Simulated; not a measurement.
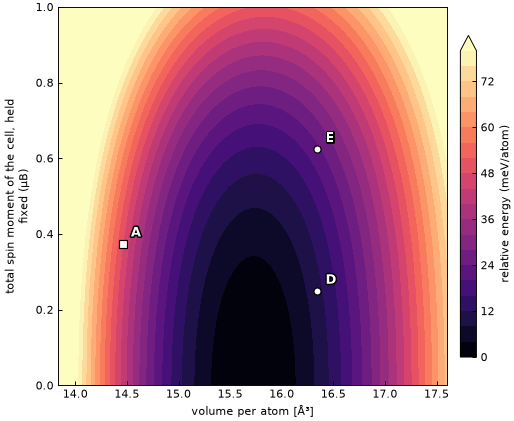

TiAl (P-6m2, No. 187; 2 atoms in the cell). The energy is mapped over volume and a fixed ferromagnetic moment. Coordinates scanned: (1) volume per atom; (2) total spin moment of the cell, held fixed. Nothing is relaxed (shape and fractional coordinates fixed). Grid: 7 × 9 points. Points are written as (first, second). Energies: meV/atom, counted from the lowest grid point. The moment is held fixed and parallel; antiferromagnetic orders weren't tried. Theory: DFT LDA, scalar-relativistic, plane waves, PAW. Settings: cutoff 520 eV, k-mesh 21×21×12 in the order of the run's cell vectors, gaussian smearing 0.15 eV.

In the figure: filled contours, one colour for all values above the top of the scale, lettered points. Between grid points the surface is interpolated.

Is A the lowest point of the computed grid?

No. A lies 48 meV/atom above the lowest grid point, which is at (15.72 Å³, 0.000 μB).

What kind of point is each of A, D, E: minimum, saddle, maximum or slope?

A: on a slope; D: on a slope; E: on a slope. (In these two coordinates alone; a stationary point may lie a little off the grid point.)

Rank the lettered points by energy, lowest first.

D (10 meV/atom), E (23 meV/atom), A (48 meV/atom).

PAW datasets: the set soft_1.

Timing: the run behind this (2 atoms in its input) took 44 min of wall time on 2 threads of Arm Neoverse N1. The command was `dft run input.yaml --threads 2 --pin off --max-ram 4096MiB --backend cpu --events-out ev --progress --plain --runs-dir out`. The host was shared with other jobs. The program was a development build.
